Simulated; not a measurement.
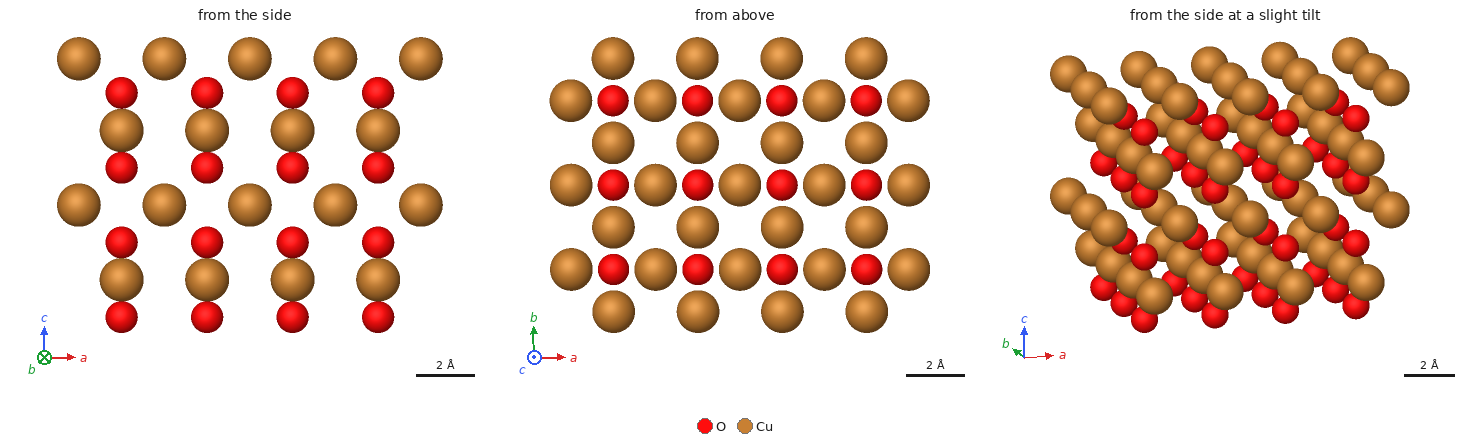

A spheres-only picture of a periodic slab, seen from the side, from above and from the side at a slight tilt. The surface normal points up in side views; the vacuum is left out. 4×3 cells are drawn in the plane, with atoms at the edges repeated.

The cell holds 4 Cu, 4 O. The slab was cut from bulk CuO (Cccm).

**What is exposed at the top and at the bottom?**

The top face ends in Cu, the bottom face in O. The faces differ, so the slab can carry a dipole.

**What height do the atoms span?**

About 9 Å from the lowest to the highest atom.

**What layers make up the slab, from top to bottom?**

Eight planes: Cu / O / Cu / O / Cu / O / Cu / O.

**Which crystal face is exposed?**

(0 0 1).

Results below were computed with DFT PBE, scalar-relativistic, plane waves, PAW; the settings were plane waves up to 420 eV, the zone sampled with 10×10×1 points, Gaussian smearing of 0.1 eV, no spin polarisation.

**State the work functions.**

4.50 eV at the top and 8.48 eV at the bottom.

Starting structure: a structure based on an entry of the Materials Project, from which, or from its relaxed cell, a slab was cut. The atoms were relaxed in a fixed cell with the program, DFT PBE, scalar-relativistic, plane waves, PAW, but for four held in place.

Some atoms or directions were held in place while the rest relaxed, and force components of up to 2.2 eV/Å remain.

Time and hardware: a run of the PBE relaxation behind this (8 atoms in its input) took 4.2 min of wall time on 2 threads of Arm Neoverse V1, with a peak memory of 0.79 GiB. Command: `dft run input.yaml --threads 2 --pin off --max-ram 5120MiB --backend cpu --events-out ev --progress --plain --runs-dir out`. The host was shared with other jobs. The program was a development build.
